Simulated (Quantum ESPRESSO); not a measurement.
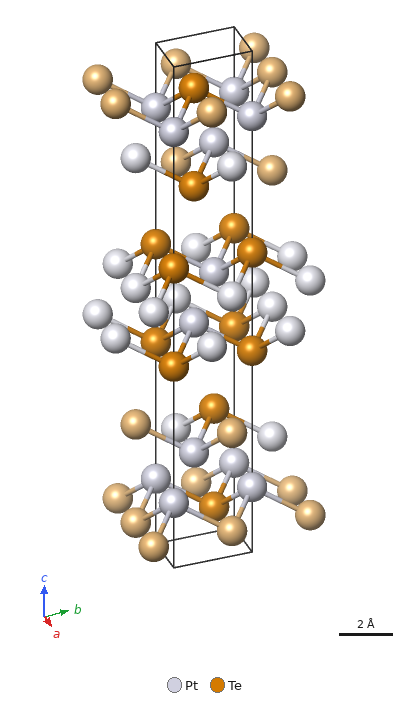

**Figure 1.** The input geometry (ball-and-stick view of the cell 3 times as large as that of the calculation, set on its symmetry axes, seen slightly off an axis; neighbours outside the cell are drawn fainter). An atom can appear more than once, as a periodic image.

Single-point calculation of PtTe (part 1 of 2)

- system: PtTe (R-3m, 4 atoms in the cell)
- method: Kohn-Sham DFT of a periodic cell, PBEsol, GBRV 1.5 PBEsol, no spin polarisation (Quantum ESPRESSO 7.5)

The structure derives from an entry of the Crystallography Open Database. The volume is scaled by 0.94.

**Log**
```
This program is part of the open-source Quantum ESPRESSO suite
     for quantum simulation of materials; please cite
         "P. Giannozzi et al., J. Phys.:Condens. Matter 21 395502 (2009);
         "P. Giannozzi et al., J. Phys.:Condens. Matter 29 465901 (2017);
         "P. Giannozzi et al., J. Chem. Phys. 152 154105 (2020);
          URL
     in publications or presentations arising from this work. More details at

     Message from routine setup:
     using ibrav=0 with symmetry is DISCOURAGED, use correct ibrav instead

     K-points division:     npool     =       2
     Subspace diagonalization in iterative solution of the eigenvalue problem:
     a serial algorithm will be used

     G-vector sticks info
     --------------------
     sticks:   dense  smooth     PW     G-vecs:    dense   smooth      PW
     Sum        2641    1311    415                66327    23459    4211

     Using Slab Decomposition

     bravais-lattice index     =            0
     lattice parameter (alat)  =      13.0378  a.u.
     unit-cell volume          =     574.7432 (a.u.)^3
     number of atoms/cell      =            4
     number of atomic types    =            2
     number of electrons       =        44.00
     number of Kohn-Sham states=           31
     kinetic-energy cutoff     =      45.0000  Ry
     charge density cutoff     =     360.0000  Ry
     scf convergence threshold =      8.0E-10
     mixing beta               =       0.5000
     number of iterations used =            8  plain     mixing
     Exchange-correlation= SLA  PW   PSX  PSC
                           (   1   4  10   8   0   0   0)

     celldm(1)=  13.037776  celldm(2)=   0.000000  celldm(3)=   0.000000
     celldm(4)=   0.000000  celldm(5)=   0.000000  celldm(6)=   0.000000

     crystal axes: (cart. coord. in units of alat)
               a(1) = (   0.281350   0.162437   0.945757 )
               a(2) = (  -0.281350   0.162437   0.945757 )
               a(3) = (   0.000000  -0.324875   0.945757 )

     reciprocal axes: (cart. coord. in units 2 pi/alat)
               b(1) = (  1.777147  1.026037  0.352451 )
               b(2) = ( -1.777147  1.026037  0.352451 )
               b(3) = (  0.000000 -2.052073  0.352451 )

     PseudoPot. # 1 for Pt read from file:
     pt_pbesol_v1.4.uspp.F.UPF
     Pseudo is Ultrasoft + core correction, Zval = 16.0
     Generated by new atomic code, or converted to UPF format
     Using radial grid of  985 points,  6 beta functions with:
                l(1) =   0
                l(2) =   0
                l(3) =   1
                l(4) =   1
                l(5) =   2
                l(6) =   2
     Q(r) pseudized with  8 coefficients,  rinner =    1.300   1.300   1.300
                                                       1.300   1.300

     PseudoPot. # 2 for Te read from file:
     te_pbesol_v1.uspp.F.UPF
     Pseudo is Ultrasoft + core correction, Zval =  6.0
     Generated by new atomic code, or converted to UPF format
     Using radial grid of  891 points,  5 beta functions with:
                l(1) =   0
                l(2) =   0
                l(3) =   1
                l(4) =   1
                l(5) =   2
     Q(r) pseudized with  6 coefficients,  rinner =    1.800   1.800   1.800
                                                       1.800   1.800

     atomic species   valence    mass     pseudopotential
     Pt               16.00   195.08400     Pt( 1.00)
     Te                6.00   127.60000     Te( 1.00)

     12 Sym. Ops., with inversion, found

   Cartesian axes

     site n.     atom                  positions (alat units)
         1        Pt     tau(   1) = (   0.0000000  -0.0000000   0.3678995  )
         2        Pt     tau(   2) = (   0.0000000  -0.0000000   2.4693717  )
         3        Te     tau(   3) = (   0.0000000  -0.0000000   1.1405830  )
         4        Te     tau(   4) = (  -0.0000000  -0.0000000   1.6966882  )

     number of k points=    65  Fermi-Dirac smearing, width (Ry)=  0.0037
                       cart. coord. in units 2pi/alat
        k(    1) = (   0.0000000   0.0000000   0.0000000), wk =   0.0039062
        k(    2) = (   0.0000000  -0.2565091   0.0440564), wk =   0.0234375
        k(    3) = (   0.0000000  -0.5130183   0.0881128), wk =   0.0234375
        k(    4) = (   0.0000000  -0.7695274   0.1321692), wk =   0.0234375
        k(    5) = (   0.0000000   1.0260365  -0.1762257), wk =   0.0117188
        k(    6) = (  -0.2221434  -0.1282546   0.0881128), wk =   0.0234375
        k(    7) = (  -0.2221434  -0.3847637   0.1321692), wk =   0.0468750
        k(    8) = (  -0.2221434  -0.6412728   0.1762257), wk =   0.0468750
        k(    9) = (  -0.2221434   1.1542911  -0.1321692), wk =   0.0468750
        k(   10) = (  -0.2221434   0.8977820  -0.0881128), wk =   0.0468750
        k(   11) = (  -0.2221434   0.6412728  -0.0440564), wk =   0.0468750
        k(   12) = (  -0.2221434   0.3847637   0.0000000), wk =   0.0234375
        k(   13) = (  -0.4442869  -0.2565091   0.1762257), wk =   0.0234375
        k(   14) = (  -0.4442869  -0.5130183   0.2202821), wk =   0.0468750
        k(   15) = (  -0.4442869   1.2825457  -0.0881128), wk =   0.0468750
        k(   16) = (  -0.4442869   1.0260365  -0.0440564), wk =   0.0468750
        k(   17) = (  -0.4442869   0.7695274   0.0000000), wk =   0.0234375
        k(   18) = (  -0.6664303  -0.3847637   0.2643385), wk =   0.0234375
        k(   19) = (  -0.6664303   1.4108003  -0.0440564), wk =   0.0468750
        k(   20) = (  -0.6664303   1.1542911   0.0000000), wk =   0.0234375
        k(   21) = (   0.8885737   0.5130183  -0.3524513), wk =   0.0117188
        k(   22) = (   0.0000000   0.0000000   0.1321692), wk =   0.0078125
        k(   23) = (   0.0000000  -0.2565091   0.1762257), wk =   0.0234375
        k(   24) = (   0.0000000  -0.5130183   0.2202821), wk =   0.0234375
        k(   25) = (   0.0000000   1.2825457  -0.0881128), wk =   0.0234375
        k(   26) = (   0.0000000   1.0260365  -0.0440564), wk =   0.0234375
        k(   27) = (   0.0000000   0.7695274   0.0000000), wk =   0.0234375
        k(   28) = (   0.0000000   0.5130183   0.0440564), wk =   0.0234375
        k(   29) = (  -0.2221434  -0.1282546   0.2202821), wk =   0.0234375
        k(   30) = (  -0.2221434  -0.3847637   0.2643385), wk =   0.0468750
        k(   31) = (  -0.2221434   1.4108003  -0.0440564), wk =   0.0468750
        k(   32) = (  -0.2221434   1.1542911   0.0000000), wk =   0.0468750
        k(   33) = (  -0.2221434   0.8977820   0.0440564), wk =   0.0468750
        k(   34) = (  -0.2221434   0.6412728   0.0881128), wk =   0.0468750
        k(   35) = (  -0.4442869  -0.2565091   0.3083949), wk =   0.0234375
        k(   36) = (  -0.4442869   1.5390548   0.0000000), wk =   0.0468750
        k(   37) = (  -0.4442869   1.2825457   0.0440564), wk =   0.0468750
        k(   38) = (  -0.4442869   1.0260365   0.0881128), wk =   0.0468750
        k(   39) = (  -0.4442869   0.7695274   0.1321692), wk =   0.0468750
        k(   40) = (   1.1107171   0.6412728  -0.3083949), wk =   0.0234375
        k(   41) = (   1.1107171   0.3847637  -0.2643385), wk =   0.0468750
        k(   42) = (   1.1107171   0.1282546  -0.2202821), wk =   0.0468750
        k(   43) = (   1.1107171  -0.1282546  -0.1762257), wk =   0.0234375
        k(   44) = (   0.8885737   0.5130183  -0.2202821), wk =   0.0234375
        k(   45) = (   0.8885737   0.2565091  -0.1762257), wk =   0.0468750
        k(   46) = (   0.6664303   0.3847637  -0.1321692), wk =   0.0234375
        k(   47) = (   0.0000000   0.0000000   0.2643385), wk =   0.0078125
        k(   48) = (   0.0000000  -0.2565091   0.3083949), wk =   0.0234375
        k(   49) = (   0.0000000   1.5390548   0.0000000), wk =   0.0234375
        k(   50) = (   0.0000000   1.2825457   0.0440564), wk =   0.0234375
        k(   51) = (   0.0000000   1.0260365   0.0881128), wk =   0.0234375
        k(   52) = (  -0.2221434  -0.1282546   0.3524513), wk =   0.0234375
        k(   53) = (  -0.2221434   1.6673094   0.0440564), wk =   0.0468750
        k(   54) = (  -0.2221434   1.4108003   0.0881128), wk =   0.0468750
        k(   55) = (  -0.2221434   1.1542911   0.1321692), wk =   0.0468750
        k(   56) = (   1.3328606   0.7695274  -0.2643385), wk =   0.0234375
        k(   57) = (   1.3328606   0.5130183  -0.2202821), wk =   0.0468750
        k(   58) = (   1.3328606   0.2565091  -0.1762257), wk =   0.0234375
        k(   59) = (   1.1107171   0.6412728  -0.1762257), wk =   0.0234375
        k(   60) = (   0.0000000   0.0000000   0.3965077), wk =   0.0078125
        k(   61) = (   0.0000000   1.7955640   0.0881128), wk =   0.0234375
        k(   62) = (   0.0000000   1.5390548   0.1321692), wk =   0.0234375
        k(   63) = (   1.5550040   0.8977820  -0.2202821), wk =   0.0234375
        k(   64) = (   1.5550040   0.6412728  -0.1762257), wk =   0.0234375
        k(   65) = (   0.0000000   0.0000000  -0.5286770), wk =   0.0039062

     Dense  grid:    66327 G-vectors     FFT dimensions: (  80,  80,  80)

     Smooth grid:    23459 G-vectors     FFT dimensions: (  60,  60,  60)

     Initial potential from superposition of free atoms

     starting charge      42.9996, renormalised to      44.0000

     negative rho (up, down):  3.739E-01 0.000E+00
     Starting wfcs are   32 randomized atomic wfcs

     Self-consistent Calculation

     iteration #  1     ecut=    45.00 Ry     beta= 0.50
     Davidson diagonalization with overlap
     ethr =  1.00E-02,  avg # of iterations =  6.1

     negative rho (up, down):  3.463E-01 0.000E+00

     total energy              =    -472.81891159 Ry
     estimated scf accuracy    <       2.76881703 Ry

     iteration #  2     ecut=    45.00 Ry     beta= 0.50
     Davidson diagonalization with overlap
     ethr =  6.29E-03,  avg # of iterations =  2.0

     negative rho (up, down):  3.515E-01 0.000E+00

     total energy              =    -473.27366290 Ry
     estimated scf accuracy    <       4.85265298 Ry

     iteration #  3     ecut=    45.00 Ry     beta= 0.50
     Davidson diagonalization with overlap
     ethr =  6.29E-03,  avg # of iterations =  2.0

     negative rho (up, down):  3.502E-01 0.000E+00

     total energy              =    -474.03124171 Ry
     estimated scf accuracy    <       0.07198857 Ry

     iteration #  4     ecut=    45.00 Ry     beta= 0.50
     Davidson diagonalization with overlap
     ethr =  1.64E-04,  avg # of iterations =  2.3

     negative rho (up, down):  3.484E-01 0.000E+00

     total energy              =    -474.04414396 Ry
     estimated scf accuracy    <       0.00440013 Ry

     iteration #  5     ecut=    45.00 Ry     beta= 0.50
     Davidson diagonalization with overlap
     ethr =  1.00E-05,  avg # of iterations =  5.4

     negative rho (up, down):  3.482E-01 0.000E+00

     total energy              =    -474.04474315 Ry
     estimated scf accuracy    <       0.00098393 Ry

     iteration #  6     ecut=    45.00 Ry     beta= 0.50
     Davidson diagonalization with overlap
     ethr =  2.24E-06,  avg # of iterations =  2.4

     negative rho (up, down):  3.482E-01 0.000E+00

     total energy              =    -474.04494369 Ry
     estimated scf accuracy    <       0.00004229 Ry

     iteration #  7     ecut=    45.00 Ry     beta= 0.50
     Davidson diagonalization with overlap
     ethr =  9.61E-08,  avg # of iterations =  2.0

     negative rho (up, down):  3.482E-01 0.000E+00

     total energy              =    -474.04494726 Ry
     estimated scf accuracy    <       0.00000399 Ry

     iteration #  8     ecut=    45.00 Ry     beta= 0.50
     Davidson diagonalization with overlap
     ethr =  9.07E-09,  avg # of iterations =  2.4

     negative rho (up, down):  3.482E-01 0.000E+00

     total energy              =    -474.04494882 Ry
     estimated scf accuracy    <       0.00000032 Ry

     iteration #  9     ecut=    45.00 Ry     beta= 0.50
     Davidson diagonalization with overlap
     ethr =  7.28E-10,  avg # of iterations =  3.8

     negative rho (up, down):  3.482E-01 0.000E+00

     total energy              =    -474.04494894 Ry
     estimated scf accuracy    <       0.00000001 Ry

     iteration # 10     ecut=    45.00 Ry     beta= 0.50
     Davidson diagonalization with overlap
     ethr =  2.51E-11,  avg # of iterations =  3.1

     negative rho (up, down):  3.482E-01 0.000E+00

     total energy              =    -474.04494895 Ry
     estimated scf accuracy    <          3.5E-09 Ry

     iteration # 11     ecut=    45.00 Ry     beta= 0.50
     Davidson diagonalization with overlap
     ethr =  7.91E-12,  avg # of iterations =  2.0

     negative rho (up, down):  3.482E-01 0.000E+00

     End of self-consistent calculation

          k = 0.0000 0.0000 0.0000 (  2925 PWs)   bands (ev):

   -39.7664 -39.7664 -39.6057 -39.6057 -39.5821 -39.4563  -0.5854   1.1570
     5.9968   7.3031   7.3031   8.0135   8.0135   8.5346   9.9829   9.9829
    11.1285  11.1285  11.4293  14.0515  14.0515  14.3865  14.7145  16.4588
    16.4588  17.8751  19.4188  19.7522  19.7522  21.4817  21.4850

          k = 0.0000-0.2565 0.0441 (  2908 PWs)   bands (ev):

   -39.7695 -39.7674 -39.6330 -39.6031 -39.5557 -39.4562  -0.4064   1.2172
     6.1640   7.3421   7.3872   7.8106   8.2390   8.6033   9.5604   9.7318
    11.0968  11.1595  11.5081  12.7558  13.9538  14.5768  15.1355  15.7850
    15.9632  18.5630  19.1598  19.7073  20.2597  20.4850  22.0202

          k = 0.0000-0.5130 0.0881 (  2922 PWs)   bands (ev):

   -39.7766 -39.7692 -39.6663 -39.5972 -39.5241 -39.4570   0.0749   1.3900
     6.4561   6.9533   7.4965   7.9948   8.6069   8.8357   9.2709   9.4722
    10.8395  11.0019  11.3240  11.5977  12.7157  13.6563  14.6239  15.1015
    16.8808  17.8500  18.6887  20.2233  21.2105  21.5205  21.7174

          k = 0.0000-0.7695 0.1322 (  2936 PWs)   bands (ev):

   -39.7832 -39.7697 -39.6916 -39.5918 -39.4987 -39.4610   0.6771   1.5735
     6.2699   6.5838   7.7505   8.5932   8.8385   8.9103   9.2685   9.6770
    10.3307  10.7011  10.9920  11.1505  11.4462  12.8092  13.9752  14.7657
    16.0886  17.4197  18.2398  21.5570  21.9001  22.4868  22.8415

          k = 0.0000 1.0260-0.1762 (  2936 PWs)   bands (ev):

   -39.7859 -39.7693 -39.7015 -39.5896 -39.4861 -39.4659   1.0212   1.5965
     6.2026   6.4247   7.9221   8.4776   8.6272   8.9736   9.7364  10.0408
    10.2189  10.5404  10.5945  11.1916  11.2619  12.1318  13.6168  14.7418
    15.3436  17.3608  18.1218  22.2980  22.5270  22.7629  23.3818

          k =-0.2221-0.1283 0.0881 (  2905 PWs)   bands (ev):

   -39.7695 -39.7674 -39.6330 -39.6031 -39.5557 -39.4562  -0.3902   1.1816
     6.2267   7.3584   7.3615   7.8274   8.2218   8.6263   9.5555   9.6952
    11.1043  11.1624  11.5083  12.4539  14.2478  14.8140  15.3604  15.5577
    15.7362  18.3825  18.8276  19.8562  20.4628  20.6668  21.9699

          k =-0.2221-0.3848 0.1322 (  2917 PWs)   bands (ev):

   -39.7757 -39.7676 -39.6582 -39.5987 -39.5322 -39.4565  -0.0453   1.2768
     6.5205   7.0983   7.5985   7.7374   8.5492   8.6777   9.2538   9.5020
    10.9816  11.0218  11.4846  11.7384  13.3070  13.9159  14.2779  15.4202
    16.8041  18.8300  19.4906  19.6246  19.9327  20.6053  21.8662

          k =-0.2221-0.6413 0.1762 (  2933 PWs)   bands (ev):

   -39.7846 -39.7655 -39.6859 -39.5926 -39.5067 -39.4590   0.5027   1.4801
     6.4924   6.7478   7.7365   8.1491   8.5060   8.9605   9.3261   9.7638
    10.4357  10.6518  11.3204  11.4368  11.7587  12.8938  13.2695  15.3330
    16.6935  18.5910  18.9431  20.3239  21.0140  21.3786  21.8467

          k =-0.2221 1.1543-0.1322 (  2929 PWs)   bands (ev):

   -39.7908 -39.7617 -39.7048 -39.5886 -39.4877 -39.4647   0.9962   1.6106
     6.2794   6.6467   7.9228   8.1742   8.5191   9.1044   9.2148  10.2419
    10.3789  10.4996  10.9196  11.1388  11.4254  11.9797  12.6806  15.0185
    15.8951  18.4883  18.6955  20.3650  21.3648  22.9532  23.4634

          k =-0.2221 0.8978-0.0881 (  2934 PWs)   bands (ev):

   -39.7908 -39.7617 -39.7048 -39.5886 -39.4877 -39.4647   0.9740   1.6379
     6.3256   6.5915   7.9547   8.0503   8.5972   9.1437   9.4600  10.0643
    10.3348  10.5132  10.9322  10.9989  11.4011  11.7326  12.8238  15.2713
    16.1374  18.4317  18.6943  20.2000  21.4900  22.4980  23.3828

          k =-0.2221 0.6413-0.0441 (  2928 PWs)   bands (ev):

   -39.7846 -39.7655 -39.6859 -39.5926 -39.5067 -39.4590   0.4603   1.5441
     6.5839   6.6703   7.7726   7.9777   8.5237   9.2062   9.3318   9.4929
    10.4770  10.6818  11.2379  11.3360  11.9077  12.6838  13.3049  15.7174
    17.2612  18.3929  18.8812  20.0924  20.4490  21.6732  21.9435

          k =-0.2221 0.3848 0.0000 (  2912 PWs)   bands (ev):

   -39.7757 -39.7676 -39.6582 -39.5987 -39.5322 -39.4565  -0.0858   1.3536
     6.4150   7.1237   7.6109   7.7120   8.5560   8.7384   9.2955   9.3268
    10.9923  11.0560  11.4741  11.8047  13.4405  13.9648  14.0474  15.8640
    16.5026  19.0635  19.3240  19.6188  19.8572  20.6077  21.7316

          k =-0.4443-0.2565 0.1762 (  2910 PWs)   bands (ev):

   -39.7766 -39.7692 -39.6663 -39.5972 -39.5241 -39.4570   0.1448   1.2584
     6.7934   7.0052   7.5358   7.7332   8.7813   8.8967   9.1588   9.2493
    10.5698  11.0013  11.2123  11.3414  13.4371  13.7105  14.9835  15.1713
    16.4113  17.7106  18.8798  20.0333  20.7432  21.1581  22.6461

          k =-0.4443-0.5130 0.2203 (  2926 PWs)   bands (ev):

   -39.7846 -39.7655 -39.6859 -39.5926 -39.5067 -39.4590   0.5647   1.3767
     6.6100   7.0716   7.6797   7.8732   8.4899   8.9345   9.2584   9.7279
    10.3127  10.5221  11.2174  11.3850  12.1013  12.4672  14.2215  15.2487
    17.0410  18.2204  19.4257  19.5087  20.0029  21.5186  22.3837

          k =-0.4443 1.2825-0.0881 (  2943 PWs)   bands (ev):

   -39.7941 -39.7552 -39.7086 -39.5876 -39.4891 -39.4637   1.0247   1.5468
     6.5217   7.1519   7.4429   8.1892   8.5539   8.6896   9.1817   9.6068
    10.4920  10.6111  10.8516  11.2610  11.6457  11.8544  13.0817  14.9664
    16.5462  18.0995  19.7910  20.0769  21.3037  21.5861  22.3515

          k =-0.4443 1.0260-0.0441 (  2941 PWs)   bands (ev):

   -39.7979 -39.7458 -39.7226 -39.5855 -39.4785 -39.4695   1.2162   1.6486
     6.6914   6.9421   7.4736   7.9340   8.2547   9.0067   9.5693   9.7408
    10.1556  10.5351  10.7223  11.1240  11.7654  11.8792  12.0741  14.9763
    16.4440  18.1491  20.0797  20.3458  21.0025  22.6155  23.0451

          k =-0.4443 0.7695 0.0000 (  2932 PWs)   bands (ev):

   -39.7940 -39.7552 -39.7086 -39.5876 -39.4891 -39.4637   0.9325   1.6737
     6.4593   6.9600   7.3152   8.2252   8.6937   8.9707   9.4373  10.1339
    10.2133  10.6475  10.8479  11.1614  11.3524  11.3601  12.5146  15.6641
    17.1404  18.4463  19.8162  20.4729  20.8153  21.1033  21.8914

          k =-0.6664-0.3848 0.2643 (  2922 PWs)   bands (ev):

   -39.7832 -39.7697 -39.6916 -39.5918 -39.4986 -39.4610   0.8280   1.3504
     6.4158   7.0640   7.7286   7.8687   8.7882   8.9664   9.2979   9.6569
    10.3741  10.6428  10.8690  11.2543  11.7150  12.3269  13.6179  15.7878
    16.9832  18.2879  18.5931  19.2312  19.7997  20.9905  23.7103

          k =-0.6664 1.4108-0.0441 (  2937 PWs)   bands (ev):

   -39.7908 -39.7617 -39.7048 -39.5886 -39.4877 -39.4647   1.1525   1.4088
     6.3812   7.0262   7.8045   7.9434   8.4264   8.8539   9.5440   9.9485
    10.1676  10.6606  10.8427  10.9817  11.4616  11.7613  13.4561  15.1729
    17.2911  17.7579  18.8706  19.1531  19.9610  22.3511  23.6677

          k =-0.6664 1.1543 0.0000 (  2936 PWs)   bands (ev):
```

Run time: the PBEsol single point behind this (4 atoms in its input) took 2.9 min of wall time on 2 MPI ranks of Arm Neoverse V1. The command was `OMP_NUM_THREADS=1 mpirun -n 2 pw.x -nk 2 -in pw.in > pw.out`. The host was shared, so the time is rough.
